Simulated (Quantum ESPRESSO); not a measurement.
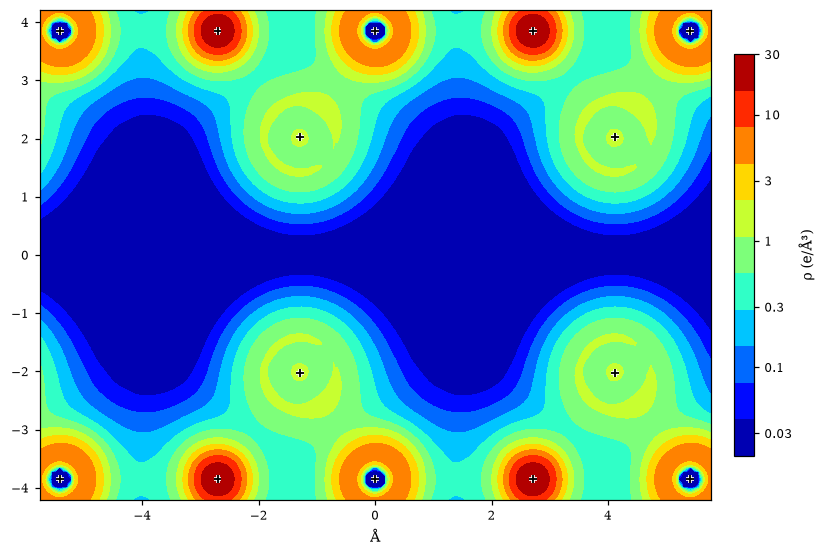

The valence charge density (pseudo) on a plane through atoms (crosses mark nuclei in the plane).

All numbers below come from Kohn-Sham DFT of a periodic cell, PBE, SSSP 1.3 efficiency PBE in Quantum ESPRESSO.

Candidates:
A. HfO2, a = 3.56 Å, b = 3.56 Å, c = 5.17 Å, α = 90.00°, β = 90.00°, γ = 90.00°. Space group P4₂/nmc; a structure from a database of computed crystals, not necessarily the ambient phase; computed pressure about 8 GPa in this cell.
B. RbBr, a = 4.13 Å, b = 4.13 Å, c = 4.13 Å, α = 90.00°, β = 90.00°, γ = 90.00°. Space group Pm-3m; a structure from a database of computed crystals, not necessarily the ambient phase.
C. Cu2WS4, a = 5.41 Å, b = 5.41 Å, c = 5.48 Å, α = 90.00°, β = 90.00°, γ = 90.00°. Space group P-42m; a structure from a database of computed crystals, not necessarily the ambient phase; not relaxed (largest force 0.3 eV/Å); computed pressure about 2 GPa in this cell.

### Which system is this?

Candidate C: Cu2WS4 on the (011̄) plane of the conventional cell, which holds W, Cu and S. W–S (2.23 Å): the density is about 0.88 e/Å³ at the midpoint. Cu–S (2.31 Å): the density is about 0.51 e/Å³ at the midpoint.

Time and hardware: 3 timed runs behind this (PBE single point; inputs of 2 to 7 atoms) needed 23 s to 5.2 min of wall time each, on 1 to 2 threads of Arm Neoverse V1. The hosts were shared with other jobs, which can slow a run. The version of Quantum ESPRESSO was 7.5.
